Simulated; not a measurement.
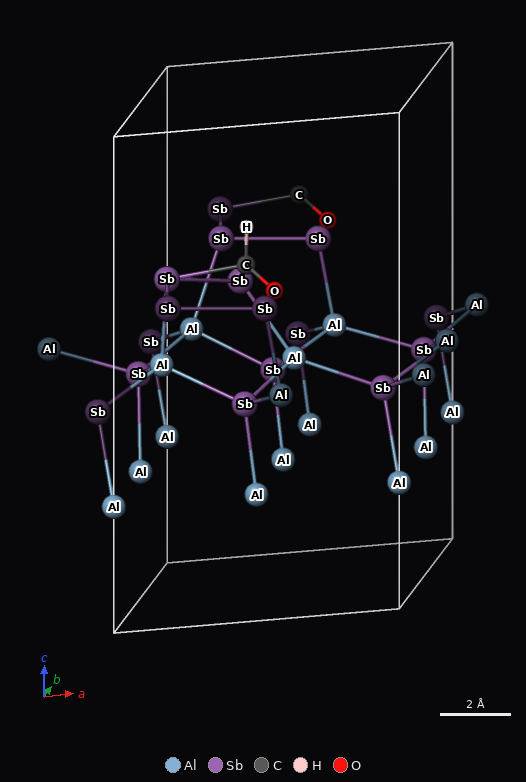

**Figure 1.** The structure as given in the input (ball-and-stick view of the cell of the calculation, with the vacuum cut short, seen slightly off an axis; neighbours outside the cell are drawn fainter). An atom can appear more than once, as a periodic image.

**Run report: Al8Sb8HCO, molecular dynamics (part 1 of 2)**

Al8Sb8HCO (slab, 19 atoms in the cell), computed with DFT LDA, scalar-relativistic, plane waves, PAW, no spin polarisation.

The structure derives from a Materials Project entry. The input holds or restrains some coordinates. It belongs to a series of runs on one base structure; here: dynamics from the start.

### Input file
```yaml
accuracy: low
crystal:
  lattice:
    - [8.746971, 0.0, 0.0]
    - [4.373485, 7.575099, 0.0]
    - [0.0, 0.0, 17.249138]
  atoms:
    - { symbol: Al, position: [0.0, 0.0, 0.0579739] }
    - { symbol: Sb, position: [-0.0791623, 0.12468245, 0.20913347] }
    - { symbol: Al, position: [0.0, 0.5, 0.0579739] }
    - { symbol: Sb, position: [-0.02517058, 0.59805739, 0.21514944] }
    - { symbol: Al, position: [0.5, 0.0, 0.0579739] }
    - { symbol: Sb, position: [0.4455421, 0.06959894, 0.20757759] }
    - { symbol: Al, position: [0.5, 0.5, 0.0579739] }
    - { symbol: Sb, position: [0.44670439, 0.59633298, 0.20306411] }
    - { symbol: Al, position: [0.63532139, 0.73732021, 0.25505786] }
    - { symbol: Sb, position: [0.57984599, 0.73081807, 0.40688276] }
    - { symbol: Al, position: [0.58197383, 0.2657456, 0.25754323] }
    - { symbol: Sb, position: [0.37250576, 0.378028, 0.38511773] }
    - { symbol: Al, position: [0.1243319, 0.79292208, 0.26278512] }
    - { symbol: Sb, position: [0.21850855, 0.84354999, 0.40832646] }
    - { symbol: Al, position: [0.11877252, 0.26175895, 0.26530434] }
    - { symbol: Sb, position: [0.14744535, 0.20690705, 0.41789986] }
    - { symbol: C, position: [0.44143172, 0.11956258, 0.44110676] }
    - { symbol: H, position: [0.44189753, 0.12569381, 0.50539609] }
    - { symbol: O, position: [0.56795659, -0.02389395, 0.40884147] }
basis:
  ecutwfc: 420.0
kpoints:
  mp_grid: { grid: [2, 2, 1] }
hamiltonian:
  xc: lda
scf:
  occupations: { method: fermi_dirac, width: 0.05 }
  lower_state_search: "off"
md:
  timestep: 0.75
  n_steps: 200
  ensemble: nvt_langevin
  temperature: 700.0
  initial_velocities: maxwell_boltzmann
  seed: 687512
  friction: 0.02
  constraints: [{ sites: [0, 2, 4, 6] }]
```

Hardware: 2 threads of Intel Xeon (Granite Rapids), 16 GiB of memory available, shared host.

Run as:
```bash
dft run input.yaml --threads 2 --pin off --max-ram 5120MiB --backend cpu --events-out ev --progress --plain --runs-dir out
```

### Output
```
Warning: md: disabling space-group detection — thermal motion breaks the input geometry's symmetry, so no spatial operation reduces the k-mesh or symmetrises the density; time reversal is kept, so that k and −k are solved as one point where they differ and the mesh holds both, and exact exchange and, on two spinor components, a DFT+U term hold to it where the run has them: on two components no moment then forms, and a state that bears one, which a typed moment (crystal.atoms[].spin; refused beside efield: under a hybrid functional) reaches, can lie lower, under hf by electronvolts; crystal.symmetry.detect: false (a key that needs symmetry detection or time reversal refuses this as the deck is read) with time_reversal: false beside it drops time reversal too
Engine: dft, x86_64-unknown-linux-gnu
Pseudopotentials: kind: paw
Pseudopotential: Al, paw, valence charge 3, recommended cutoff 420 eV (normal), Al.paw
Pseudopotential: Sb, paw, valence charge 15, recommended cutoff 420 eV (normal), Sb.paw
Pseudopotential: C, paw, valence charge 4, recommended cutoff 420 eV (normal), C.paw
Pseudopotential: H, paw, valence charge 1, recommended cutoff 420 eV (normal), H.paw
Pseudopotential: O, paw, valence charge 6, recommended cutoff 420 eV (normal), O.paw
Functional definition: SPW92
  exchange = slater_x
  correlation = pw_c
Crystal: 19 atoms, lattice volume = 1142.914 Å³
Basis set: ecut = 420 eV, 22359 PW (Γ)
Bands: 97, of which v1, the nominal top of the filled ones, is band 78 counted from 1 (77 counted from 0)
Symmetry: 1 space group operations
k-points: 4
Non-local potential: Al, projectors of the file, l = 0: 2, l = 1: 2, l = 2: 1
Non-local potential: Sb, projectors of the file, l = 0: 2, l = 1: 2, l = 2: 2, l = 3: 2
Non-local potential: C, projectors of the file, l = 0: 2, l = 1: 2, l = 2: 1
Non-local potential: H, projectors of the file, l = 0: 2, l = 1: 1
Non-local potential: O, projectors of the file, l = 0: 2, l = 1: 2, l = 2: 1
PAW form: soft (Blöchl's): semilocal exchange-correlation on the pseudo side does not see the compensation charge
PAW frozen core: Al, regenerated for the run's functional, and the local potential with it (the file was generated under x = pbe(κ = 0.804, μ = 0.2195149727645171), c = pbe(β = 0.06672455060314922))
PAW frozen core: Sb, regenerated for the run's functional, and the local potential with it (the file was generated under x = pbe(κ = 0.804, μ = 0.2195149727645171), c = pbe(β = 0.06672455060314922))
PAW frozen core: C, regenerated for the run's functional, and the local potential with it (the file was generated under x = pbe(κ = 0.804, μ = 0.2195149727645171), c = pbe(β = 0.06672455060314922))
PAW frozen core: O, regenerated for the run's functional, and the local potential with it (the file was generated under x = pbe(κ = 0.804, μ = 0.2195149727645171), c = pbe(β = 0.06672455060314922))
PAW one-centre angular grid: Al, 110 points (default); XC on 64 Gauss nodes
PAW one-centre angular grid: Sb, 590 points (default); XC on 64 Gauss nodes
PAW one-centre angular grid: C, 110 points (default); XC on 64 Gauss nodes
PAW one-centre angular grid: H, 110 points (default); XC on 64 Gauss nodes
PAW one-centre angular grid: O, 110 points (default); XC on 64 Gauss nodes
Initial density: superposition of atomic densities (neutral atoms: chi_scale 0, normalization atom), corrected by the library's trained network
Initial wavefunctions: pseudopotential atomic-orbital guess
Functional: x = slater, c = lda
SCF iter   1: F=—  HF=-55591.105917 eV  |F-HF|=—  |Δ(HF+E_count)|=         —  Δρ=4.63e-3  dr2=1.09e0  ethr=1.77e-3  ⟨swp⟩=8.0  Hψ=1653  notcnv=0  defer=7
preconditioner: auto → LDOS  [insulator: Δε(μ)=0.206 eV  Ē_g=6.702 eV  σ=0.050 eV  W_gap=0.77  n_scr=136 (ndim 8)  ℏωp=9.4 eV  f_vac=0.449  D(μ)=2.55/eV (n_scr^D=2)  ε∞_Penn≈3.0  β→1.0]
SCF iter   2: F=—  HF=-55591.019414 eV  |F-HF|=—  |Δ(HF+E_count)|=   8.65e-2  Δρ=2.74e-3  dr2=6.10e-1  ethr=7.02e-4  ⟨swp⟩=3.0  Hψ=646  notcnv=0  defer=31
SCF iter   3: F=—  HF=-55590.942943 eV  |F-HF|=—  |Δ(HF+E_count)|=   7.65e-2  Δρ=5.79e-4  dr2=2.92e-2  ethr=3.94e-4  ⟨swp⟩=3.0  Hψ=541  notcnv=0  defer=31
SCF iter   4: F=—  HF=-55590.940758 eV  |F-HF|=—  |Δ(HF+E_count)|=   2.19e-3  Δρ=1.79e-4  dr2=9.70e-4  ethr=1.88e-5  ⟨swp⟩=2.0  Hψ=435  notcnv=0  defer=31
SCF iter   5: F=—  HF=-55590.940717 eV  |F-HF|=—  |Δ(HF+E_count)|=   4.06e-5  Δρ=8.19e-5  dr2=1.58e-4  ethr=6.26e-7  ⟨swp⟩=2.0  Hψ=668  notcnv=0  defer=31
SCF iter   6: F=—  HF=-55590.940709 eV  |F-HF|=—  |Δ(HF+E_count)|=   7.93e-6  Δρ=2.51e-5  dr2=1.72e-5  ethr=1.02e-7  ⟨swp⟩=2.0  Hψ=668  notcnv=0  defer=31
SCF iter   7: F=—  HF=-55590.940797 eV  |F-HF|=—  |Δ(HF+E_count)|=   8.79e-5  Δρ=9.10e-6  dr2=2.27e-6  ethr=1.11e-8  ⟨swp⟩=2.0  Hψ=663  notcnv=0  defer=31
SCF iter   8: F=—  HF=-55590.940797 eV  |F-HF|=—  |Δ(HF+E_count)|=   6.77e-8  Δρ=3.70e-6  dr2=3.44e-7  ethr=1.46e-9  ⟨swp⟩=2.0  Hψ=670  notcnv=0  defer=31
SCF iter   9: F=—  HF=-55590.940797 eV  |F-HF|=—  |Δ(HF+E_count)|=   1.51e-8  Δρ=1.27e-6  dr2=4.42e-8  ethr=2.22e-10  ⟨swp⟩=2.0  Hψ=668  notcnv=0  defer=31
SCF iter  10: F=-55590.940797 eV  HF=-55590.940797 eV  |F-HF|=2.98e-9  |Δ(HF+E_count)|=  8.15e-10  Δρ=5.23e-7  dr2=6.79e-9  ethr=1.23e-11  ⟨swp⟩=5.0  Hψ=1237  notcnv=0
SCF 1 converged in 10 iterations: F = -55590.940797 eV  dr2 = 6.79e-9
  greatest PAW one-centre occupation: 0.998 electrons in one spin orbital (limit 2), on the Sb atom at site 9 (counted from 0), in its partial waves of l = 2
md step     0: t =     0.00 fs  T =   700.0 K  F+E_penalty+E_count = -55590.94079728 eV  E_kin = 1.357230 eV  (10 SCF iters)
Initial density: handed on by an earlier stage of this run
Initial wavefunctions: those handed on with the density
iter 1 solved again at ethr=1.44e-6 eV; its pass at ethr=3.10e-3 eV (dr2=2.23e-3 eV) is discarded
SCF iter   1: F=—  HF=-55590.941081 eV  |F-HF|=—  |Δ(HF+E_count)|=         —  Δρ=6.37e-4  dr2=2.35e-3  ethr=1.44e-6  ⟨swp⟩=4.0  Hψ=2146  notcnv=0
preconditioner: auto → LDOS  [metal: Δε(μ)=0.069 eV  Ē_g=6.612 eV  σ=0.050 eV  W_gap=0.33  n_scr=136 (ndim 8)  ℏωp=9.4 eV  f_vac=0.447  D(μ)=5.94/eV (n_scr^D=22)  β→1.0]
SCF iter   2: F=—  HF=-55590.940529 eV  |F-HF|=—  |Δ(HF+E_count)|=   5.52e-4  Δρ=2.07e-4  dr2=5.58e-4  ethr=1.44e-6  ⟨swp⟩=3.0  Hψ=551  notcnv=0
SCF iter   3: F=—  HF=-55590.940360 eV  |F-HF|=—  |Δ(HF+E_count)|=   1.69e-4  Δρ=5.67e-5  dr2=8.03e-5  ethr=3.60e-7  ⟨swp⟩=2.0  Hψ=699  notcnv=0
SCF iter   4: F=—  HF=-55590.940356 eV  |F-HF|=—  |Δ(HF+E_count)|=   4.73e-6  Δρ=1.73e-5  dr2=5.08e-6  ethr=5.18e-8  ⟨swp⟩=2.0  Hψ=698  notcnv=0
SCF iter   5: F=—  HF=-55590.940454 eV  |F-HF|=—  |Δ(HF+E_count)|=   9.80e-5  Δρ=6.45e-6  dr2=7.90e-7  ethr=3.28e-9  ⟨swp⟩=2.0  Hψ=611  notcnv=0
SCF iter   6: F=—  HF=-55590.940454 eV  |F-HF|=—  |Δ(HF+E_count)|=   4.96e-7  Δρ=2.76e-6  dr2=1.87e-7  ethr=5.10e-10  ⟨swp⟩=2.0  Hψ=700  notcnv=0
SCF iter   7: F=-55590.940454 eV  HF=-55590.940454 eV  |F-HF|=6.88e-9  |Δ(HF+E_count)|=   7.15e-8  Δρ=8.03e-7  dr2=1.61e-8  ethr=1.23e-11  ⟨swp⟩=3.2  Hψ=1652  notcnv=0
[...]
md step     1: t =     0.75 fs  T =   693.6 K  F+E_penalty+E_count = -55590.94045420 eV  E_kin = 1.344837 eV  (7 SCF iters)
[... from here on the SCF iterations and repeated set-up lines of each step are left out, up to the last step ...]
md step     2: t =     1.50 fs  T =   669.0 K  F+E_penalty+E_count = -55590.93198042 eV  E_kin = 1.297058 eV  (7 SCF iters)
md step     3: t =     2.25 fs  T =   652.9 K  F+E_penalty+E_count = -55590.91815063 eV  E_kin = 1.265818 eV  (7 SCF iters)
md step     4: t =     3.00 fs  T =   616.0 K  F+E_penalty+E_count = -55590.90060877 eV  E_kin = 1.194386 eV  (7 SCF iters)
md step     5: t =     3.75 fs  T =   526.5 K  F+E_penalty+E_count = -55590.88156722 eV  E_kin = 1.020809 eV  (4 SCF iters)
md step     6: t =     4.50 fs  T =   522.3 K  F+E_penalty+E_count = -55590.86280134 eV  E_kin = 1.012724 eV  (5 SCF iters)
md step     7: t =     5.25 fs  T =   516.9 K  F+E_penalty+E_count = -55590.84460745 eV  E_kin = 1.002142 eV  (5 SCF iters)
md step     8: t =     6.00 fs  T =   530.5 K  F+E_penalty+E_count = -55590.82875097 eV  E_kin = 1.028533 eV  (5 SCF iters)
md step     9: t =     6.75 fs  T =   596.9 K  F+E_penalty+E_count = -55590.81222775 eV  E_kin = 1.157332 eV  (5 SCF iters)
md step    10: t =     7.50 fs  T =   600.3 K  F+E_penalty+E_count = -55590.79119474 eV  E_kin = 1.163954 eV  (7 SCF iters)
md step    11: t =     8.25 fs  T =   620.6 K  F+E_penalty+E_count = -55590.77033110 eV  E_kin = 1.203196 eV  (5 SCF iters)
md step    12: t =     9.00 fs  T =   622.3 K  F+E_penalty+E_count = -55590.75147500 eV  E_kin = 1.206504 eV  (5 SCF iters)
md step    13: t =     9.75 fs  T =   607.7 K  F+E_penalty+E_count = -55590.73627978 eV  E_kin = 1.178231 eV  (5 SCF iters)
md step    14: t =    10.50 fs  T =   619.2 K  F+E_penalty+E_count = -55590.72671835 eV  E_kin = 1.200476 eV  (4 SCF iters)
md step    15: t =    11.25 fs  T =   650.3 K  F+E_penalty+E_count = -55590.71963781 eV  E_kin = 1.260778 eV  (5 SCF iters)
md step    16: t =    12.00 fs  T =   715.0 K  F+E_penalty+E_count = -55590.71496350 eV  E_kin = 1.386303 eV  (5 SCF iters)
md step    17: t =    12.75 fs  T =   717.7 K  F+E_penalty+E_count = -55590.71053404 eV  E_kin = 1.391588 eV  (5 SCF iters)
md step    18: t =    13.50 fs  T =   738.7 K  F+E_penalty+E_count = -55590.70233501 eV  E_kin = 1.432252 eV  (5 SCF iters)
md step    19: t =    14.25 fs  T =   708.0 K  F+E_penalty+E_count = -55590.69174145 eV  E_kin = 1.372711 eV  (5 SCF iters)
md step    20: t =    15.00 fs  T =   729.0 K  F+E_penalty+E_count = -55590.68047194 eV  E_kin = 1.413432 eV  (7 SCF iters)
md step    21: t =    15.75 fs  T =   676.9 K  F+E_penalty+E_count = -55590.66722905 eV  E_kin = 1.312385 eV  (4 SCF iters)
md step    22: t =    16.50 fs  T =   649.8 K  F+E_penalty+E_count = -55590.65037513 eV  E_kin = 1.259875 eV  (5 SCF iters)
md step    23: t =    17.25 fs  T =   622.4 K  F+E_penalty+E_count = -55590.63118261 eV  E_kin = 1.206719 eV  (5 SCF iters)
md step    24: t =    18.00 fs  T =   615.6 K  F+E_penalty+E_count = -55590.60976392 eV  E_kin = 1.193651 eV  (5 SCF iters)
md step    25: t =    18.75 fs  T =   606.4 K  F+E_penalty+E_count = -55590.58696313 eV  E_kin = 1.175698 eV  (5 SCF iters)
md step    26: t =    19.50 fs  T =   604.1 K  F+E_penalty+E_count = -55590.56477947 eV  E_kin = 1.171311 eV  (5 SCF iters)
md step    27: t =    20.25 fs  T =   622.7 K  F+E_penalty+E_count = -55590.53935204 eV  E_kin = 1.207269 eV  (5 SCF iters)
md step    28: t =    21.00 fs  T =   619.2 K  F+E_penalty+E_count = -55590.50831540 eV  E_kin = 1.200510 eV  (5 SCF iters)
md step    29: t =    21.75 fs  T =   612.7 K  F+E_penalty+E_count = -55590.47509907 eV  E_kin = 1.187988 eV  (4 SCF iters)
md step    30: t =    22.50 fs  T =   619.4 K  F+E_penalty+E_count = -55590.44273466 eV  E_kin = 1.200862 eV  (7 SCF iters)
md step    31: t =    23.25 fs  T =   615.6 K  F+E_penalty+E_count = -55590.41354159 eV  E_kin = 1.193646 eV  (5 SCF iters)
md step    32: t =    24.00 fs  T =   575.8 K  F+E_penalty+E_count = -55590.39255417 eV  E_kin = 1.116473 eV  (5 SCF iters)
md step    33: t =    24.75 fs  T =   585.0 K  F+E_penalty+E_count = -55590.38086558 eV  E_kin = 1.134203 eV  (4 SCF iters)
md step    34: t =    25.50 fs  T =   648.0 K  F+E_penalty+E_count = -55590.37396710 eV  E_kin = 1.256404 eV  (4 SCF iters)
md step    35: t =    26.25 fs  T =   667.1 K  F+E_penalty+E_count = -55590.36760152 eV  E_kin = 1.293488 eV  (5 SCF iters)
md step    36: t =    27.00 fs  T =   677.9 K  F+E_penalty+E_count = -55590.35161620 eV  E_kin = 1.314332 eV  (5 SCF iters)
md step    37: t =    27.75 fs  T =   631.8 K  F+E_penalty+E_count = -55590.32607393 eV  E_kin = 1.224909 eV  (5 SCF iters)
md step    38: t =    28.50 fs  T =   628.9 K  F+E_penalty+E_count = -55590.29213277 eV  E_kin = 1.219448 eV  (4 SCF iters)
md step    39: t =    29.25 fs  T =   613.9 K  F+E_penalty+E_count = -55590.26377505 eV  E_kin = 1.190267 eV  (5 SCF iters)
md step    40: t =    30.00 fs  T =   595.6 K  F+E_penalty+E_count = -55590.26246870 eV  E_kin = 1.154845 eV  (6 SCF iters)
md step    41: t =    30.75 fs  T =   605.1 K  F+E_penalty+E_count = -55590.27330712 eV  E_kin = 1.173225 eV  (5 SCF iters)
md step    42: t =    31.50 fs  T =   665.8 K  F+E_penalty+E_count = -55590.26848502 eV  E_kin = 1.290877 eV  (5 SCF iters)
md step    43: t =    32.25 fs  T =   625.6 K  F+E_penalty+E_count = -55590.24076491 eV  E_kin = 1.213009 eV  (5 SCF iters)
md step    44: t =    33.00 fs  T =   614.8 K  F+E_penalty+E_count = -55590.19434287 eV  E_kin = 1.192078 eV  (5 SCF iters)
md step    45: t =    33.75 fs  T =   616.9 K  F+E_penalty+E_count = -55590.14671144 eV  E_kin = 1.196186 eV  (5 SCF iters)
md step    46: t =    34.50 fs  T =   544.4 K  F+E_penalty+E_count = -55590.11352332 eV  E_kin = 1.055484 eV  (5 SCF iters)
md step    47: t =    35.25 fs  T =   573.0 K  F+E_penalty+E_count = -55590.10463981 eV  E_kin = 1.110995 eV  (5 SCF iters)
md step    48: t =    36.00 fs  T =   619.5 K  F+E_penalty+E_count = -55590.10927966 eV  E_kin = 1.201205 eV  (4 SCF iters)
md step    49: t =    36.75 fs  T =   671.9 K  F+E_penalty+E_count = -55590.11791298 eV  E_kin = 1.302750 eV  (5 SCF iters)
md step    50: t =    37.50 fs  T =   688.3 K  F+E_penalty+E_count = -55590.13284484 eV  E_kin = 1.334594 eV  (6 SCF iters)
md step    51: t =    38.25 fs  T =   754.3 K  F+E_penalty+E_count = -55590.14003010 eV  E_kin = 1.462557 eV  (5 SCF iters)
md step    52: t =    39.00 fs  T =   656.9 K  F+E_penalty+E_count = -55590.13133185 eV  E_kin = 1.273582 eV  (5 SCF iters)
md step    53: t =    39.75 fs  T =   682.1 K  F+E_penalty+E_count = -55590.11168438 eV  E_kin = 1.322456 eV  (5 SCF iters)
md step    54: t =    40.50 fs  T =   713.5 K  F+E_penalty+E_count = -55590.10032964 eV  E_kin = 1.383416 eV  (5 SCF iters)
md step    55: t =    41.25 fs  T =   814.5 K  F+E_penalty+E_count = -55590.11003863 eV  E_kin = 1.579282 eV  (5 SCF iters)
md step    56: t =    42.00 fs  T =   876.0 K  F+E_penalty+E_count = -55590.13448135 eV  E_kin = 1.698546 eV  (5 SCF iters)
md step    57: t =    42.75 fs  T =   885.1 K  F+E_penalty+E_count = -55590.15331554 eV  E_kin = 1.716051 eV  (5 SCF iters)
md step    58: t =    43.50 fs  T =   904.8 K  F+E_penalty+E_count = -55590.14941183 eV  E_kin = 1.754374 eV  (5 SCF iters)
md step    59: t =    44.25 fs  T =   885.1 K  F+E_penalty+E_count = -55590.12236198 eV  E_kin = 1.716107 eV  (5 SCF iters)
md step    60: t =    45.00 fs  T =   800.9 K  F+E_penalty+E_count = -55590.08547857 eV  E_kin = 1.552852 eV  (6 SCF iters)
md step    61: t =    45.75 fs  T =   757.5 K  F+E_penalty+E_count = -55590.05922190 eV  E_kin = 1.468638 eV  (4 SCF iters)
md step    62: t =    46.50 fs  T =   742.3 K  F+E_penalty+E_count = -55590.05303368 eV  E_kin = 1.439173 eV  (4 SCF iters)
md step    63: t =    47.25 fs  T =   747.1 K  F+E_penalty+E_count = -55590.06837991 eV  E_kin = 1.448540 eV  (5 SCF iters)
md step    64: t =    48.00 fs  T =   714.3 K  F+E_penalty+E_count = -55590.10154606 eV  E_kin = 1.384931 eV  (4 SCF iters)
md step    65: t =    48.75 fs  T =   737.4 K  F+E_penalty+E_count = -55590.13652616 eV  E_kin = 1.429656 eV  (5 SCF iters)
md step    66: t =    49.50 fs  T =   739.1 K  F+E_penalty+E_count = -55590.15416206 eV  E_kin = 1.433027 eV  (5 SCF iters)
md step    67: t =    50.25 fs  T =   744.2 K  F+E_penalty+E_count = -55590.15156001 eV  E_kin = 1.442970 eV  (4 SCF iters)
md step    68: t =    51.00 fs  T =   705.6 K  F+E_penalty+E_count = -55590.13907167 eV  E_kin = 1.367997 eV  (5 SCF iters)
md step    69: t =    51.75 fs  T =   695.4 K  F+E_penalty+E_count = -55590.13765810 eV  E_kin = 1.348359 eV  (5 SCF iters)
md step    70: t =    52.50 fs  T =   762.2 K  F+E_penalty+E_count = -55590.16789715 eV  E_kin = 1.477769 eV  (6 SCF iters)
md step    71: t =    53.25 fs  T =   784.4 K  F+E_penalty+E_count = -55590.22009005 eV  E_kin = 1.520815 eV  (5 SCF iters)
md step    72: t =    54.00 fs  T =   784.8 K  F+E_penalty+E_count = -55590.26378265 eV  E_kin = 1.521738 eV  (5 SCF iters)
md step    73: t =    54.75 fs  T =   736.2 K  F+E_penalty+E_count = -55590.28061030 eV  E_kin = 1.427498 eV  (5 SCF iters)
md step    74: t =    55.50 fs  T =   686.6 K  F+E_penalty+E_count = -55590.27448496 eV  E_kin = 1.331286 eV  (5 SCF iters)
md step    75: t =    56.25 fs  T =   683.9 K  F+E_penalty+E_count = -55590.26167714 eV  E_kin = 1.326083 eV  (5 SCF iters)
md step    76: t =    57.00 fs  T =   731.8 K  F+E_penalty+E_count = -55590.25728188 eV  E_kin = 1.418808 eV  (5 SCF iters)
md step    77: t =    57.75 fs  T =   715.3 K  F+E_penalty+E_count = -55590.26469365 eV  E_kin = 1.386876 eV  (5 SCF iters)
md step    78: t =    58.50 fs  T =   786.2 K  F+E_penalty+E_count = -55590.27735568 eV  E_kin = 1.524321 eV  (4 SCF iters)
md step    79: t =    59.25 fs  T =   833.5 K  F+E_penalty+E_count = -55590.28904629 eV  E_kin = 1.616115 eV  (5 SCF iters)
md step    80: t =    60.00 fs  T =   824.6 K  F+E_penalty+E_count = -55590.29714411 eV  E_kin = 1.598781 eV  (7 SCF iters)
md step    81: t =    60.75 fs  T =   759.6 K  F+E_penalty+E_count = -55590.29492658 eV  E_kin = 1.472845 eV  (5 SCF iters)
md step    82: t =    61.50 fs  T =   789.0 K  F+E_penalty+E_count = -55590.27820814 eV  E_kin = 1.529822 eV  (5 SCF iters)
md step    83: t =    62.25 fs  T =   829.8 K  F+E_penalty+E_count = -55590.24551110 eV  E_kin = 1.608864 eV  (5 SCF iters)
md step    84: t =    63.00 fs  T =   795.2 K  F+E_penalty+E_count = -55590.20837218 eV  E_kin = 1.541829 eV  (5 SCF iters)
md step    85: t =    63.75 fs  T =   759.3 K  F+E_penalty+E_count = -55590.18237705 eV  E_kin = 1.472137 eV  (5 SCF iters)
md step    86: t =    64.50 fs  T =   726.9 K  F+E_penalty+E_count = -55590.17354367 eV  E_kin = 1.409359 eV  (4 SCF iters)
md step    87: t =    65.25 fs  T =   712.1 K  F+E_penalty+E_count = -55590.17815721 eV  E_kin = 1.380759 eV  (5 SCF iters)
md step    88: t =    66.00 fs  T =   801.6 K  F+E_penalty+E_count = -55590.18175371 eV  E_kin = 1.554195 eV  (5 SCF iters)
automatic band
[...]
SCF iter   4: F=—  HF=-55590.004451 eV  |F-HF|=—  |Δ(HF+E_count)|=   2.93e-5  Δρ=2.08e-5  dr2=9.90e-6  ethr=6.06e-8  ⟨swp⟩=2.0  Hψ=691  notcnv=0  defer=1
SCF iter   5: F=—  HF=-55590.004556 eV  |F-HF|=—  |Δ(HF+E_count)|=   1.04e-4  Δρ=4.44e-6  dr2=2.21e-7  ethr=6.39e-9  ⟨swp⟩=2.0  Hψ=689  notcnv=0  defer=1
SCF iter   6: F=—  HF=-55590.004556 eV  |F-HF|=—  |Δ(HF+E_count)|=   4.73e-8  Δρ=1.41e-6  dr2=3.88e-8  ethr=1.23e-11  ⟨swp⟩=6.0  Hψ=1516  notcnv=0
SCF iter   7: F=-55590.004556 eV  HF=-55590.004556 eV  |F-HF|=1.61e-9  |Δ(HF+E_count)|=  4.73e-10  Δρ=4.00e-7  dr2=3.75e-9  ethr=1.23e-11  ⟨swp⟩=5.0  Hψ=1246  notcnv=0
SCF 201 converged in 7 iterations: F = -55590.004556 eV  dr2 = 3.75e-9
md step   200: t =   150.00 fs  T =   880.5 K  F+E_penalty+E_count = -55590.00455559 eV  E_kin = 1.707177 eV  (7 SCF iters)
```

Run time: the LDA dynamics run behind this (19 atoms in its input) took 19 min of wall time on 2 threads of Intel Xeon 6975P-C (Granite Rapids). The machine was shared, so the time is rough. The program was a development build.
